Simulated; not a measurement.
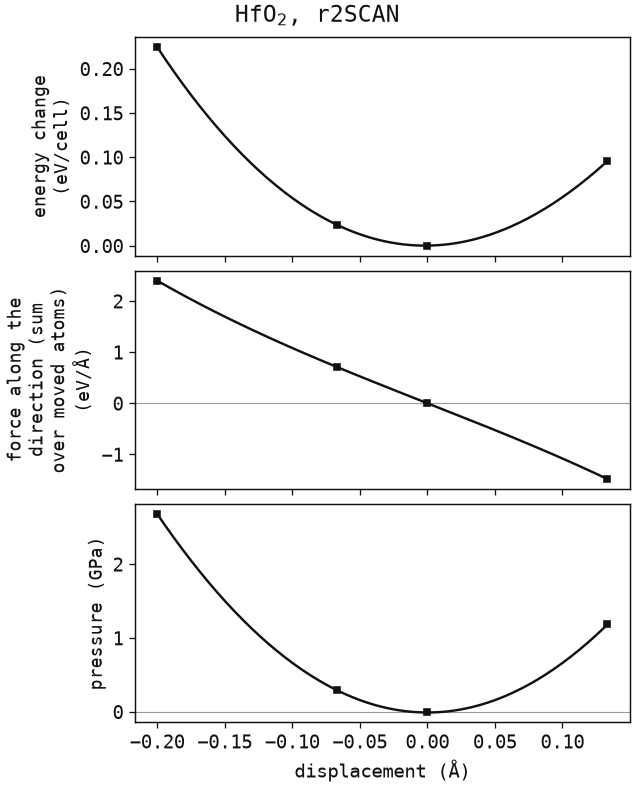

**Figure.** Energy change, force along the direction (sum over moved atoms) and pressure against displacement for HfO₂, space group P4_2/nmc (No. 137).

The energy rises on both sides of the starting structure, which is therefore the lowest of these points. The energy change is 0.2241 eV/cell at displacement −0.2000 Å and 0.0956 eV/cell at 0.1333 Å; the lowest computed point is at displacement 0.0000 Å (0.0000 eV/cell), and no other minimum shows. The force along the direction (sum over moved atoms) falls from 2.40 eV/Å at displacement −0.2000 Å to −1.48 eV/Å at 0.1333 Å, and changes sign near 0.00 Å. The pressure goes from 2.677 GPa at displacement −0.2000 Å to 1.182 GPa at 0.1333 Å, not monotonically, with a low of −0.011 GPa at 0.0000 Å.

Method: one atom of a crystal moved along a line, all else fixed, by plane-wave density functional theory with PAW datasets, free energies less that of the undisturbed cell, pressure positive in compression; scalar-relativistic. Level: r2SCAN, no spin polarisation.

```
       setting                                         value
   wave cutoff                                        500 eV
        k mesh                                         6×6×6
   occupations                                      Gaussian
smearing width                                       0.05 eV
       k shift                        (0, 0, 0) (mesh steps)
         start                                       relaxed
    moved atom                                             1
     direction  (0.7071, -0.7071, 0) (Cartesian unit vector)
```

The given structure:
```
CELL_PARAMETERS angstrom
3.57682 0.00000 0.00000
0.00000 3.57682 0.00000
0.00000 0.00000 5.20267
ATOMIC_POSITIONS crystal
Hf 0.50000 0.50000 0.50000
Hf 0.00000 0.00000 0.00000
O 0.00000 0.50000 0.69616
O 0.50000 0.00000 0.80384
O 0.50000 0.00000 0.30384
O 0.00000 0.50000 0.19616
```

Run times: 4 of the runs behind this (r2SCAN single point; inputs of 6 atoms) took 12 to 75 s of wall time each, on 1 to 2 threads of Intel Xeon Platinum 8259CL (Skylake/Cascade Lake) or Intel Xeon at 2.5 GHz (Skylake/Cascade Lake). Launch command of the longest: `dft run input.yaml --threads 1 --pin off --max-ram 2560MiB --backend cpu --events-out ev --progress --plain --runs-dir out`. The hosts were shared, so the times are rough. The program was a development build.
